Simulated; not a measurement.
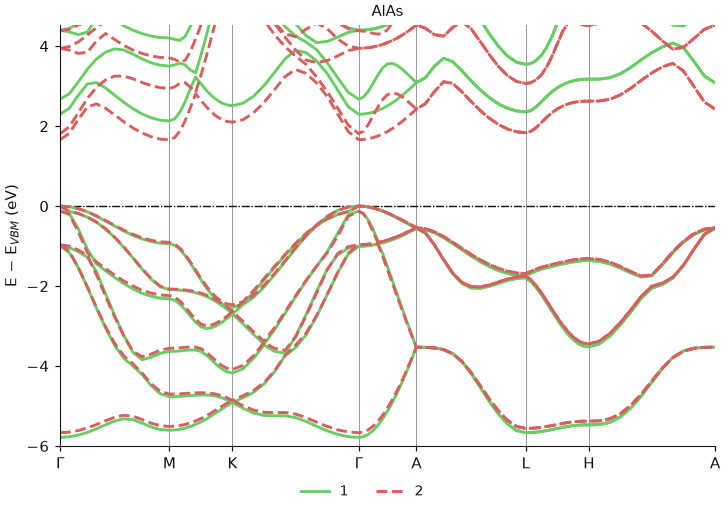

Band structures of wurtzite AlAs, space group P6_3mc (No. 186), 4 atoms in the cell (a = 4.002 Å, c = 6.578 Å (hexagonal axes)), by two methods on the same cell. Each is counted from its own valence-band top.

**Which curve is which? The methods: LDA, r2SCAN.**

1 is r2SCAN; 2 is LDA. r2SCAN gives a gap of 2.13 eV along the path and LDA gives a gap of 1.66 eV along the path.

Settings. r2SCAN: all-electron LAPW, no spin polarisation, no spin-orbit coupling, 8×8×4 k mesh, Fermi-Dirac smearing of 0.05 eV. LDA: all-electron LAPW, no spin polarisation, no spin-orbit coupling, 8×8×4 k mesh, Fermi-Dirac smearing of 0.05 eV.

Spin-orbit coupling is left out, which matters for As. LDA, GGA and most meta-GGA functionals understate gaps. The usual form of AlAs is zincblende.

Wall-clock times with 4 atoms in the input: LDA band structure, 38 s; r2SCAN band structure, 41 s. They ran on 2 threads of Arm Neoverse V1. This isn't a like-for-like benchmark. The hosts were shared, so the times are rough. The program was a development build.
